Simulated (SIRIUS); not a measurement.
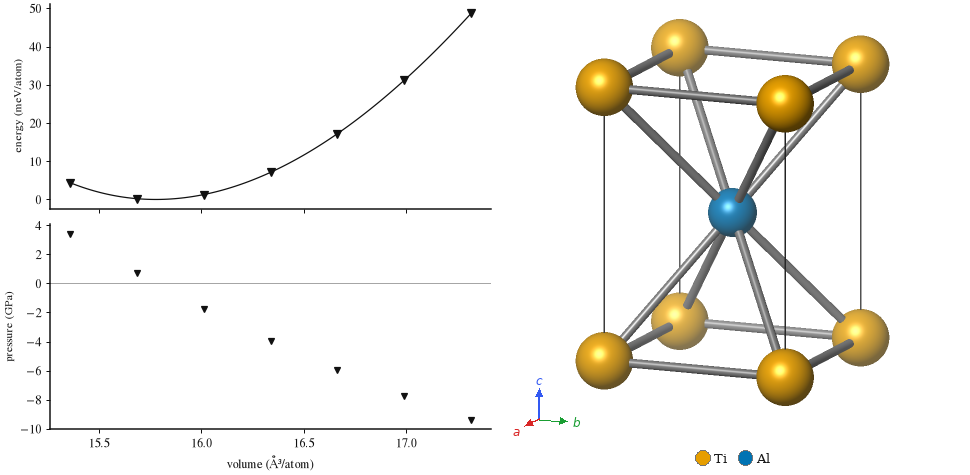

The plot gives the computed energy and pressure against volume for TiAl, space group P4/mmm (No. 123). The conventional cell is drawn beside the plot.

Cell as given: a = 2.837 Å, b = 2.837 Å, c = 4.059 Å, α = 90.00°, β = 90.00°, γ = 90.00°; 2 atoms.

Calculation (SIRIUS 7.10.0): plane-wave DFT, no spin polarisation; energies at scaled volumes of the given cell, shape and fractions fixed, counted from the fit's minimum, third-order Birch-Murnaghan fit. Level: PBEsol.

- k mesh: 9×9×7
- occupations: Fermi–Dirac
- smearing width: 0.05 eV
- potentials: dojo sr pbesol 0.4.1 standard
- wave cutoff: 1152 eV
- density cutoff: 4606 eV

**How stiff is the solid, and where is its volume at rest?**

A third-order Birch–Murnaghan fit gives V0 = 15.78 Å³/atom, B0 = 121 GPa and B′ = 3.9.

**Read off the course of the pressure.**

It falls from 3.43 GPa at volume 15.36 Å³/atom to −9.39 GPa at 17.32 Å³/atom, and changes sign near 15.78 Å³/atom.

Keep in mind: the atomic fractions, and in a volume scan the shape, are frozen while scaling, which makes layered, chain and framework solids too stiff.

The PBEsol equation of state behind this (2 atoms in its input) took 5.8 min of wall time on one thread of Arm Neoverse V1. The host was shared with other jobs, which can slow a run.
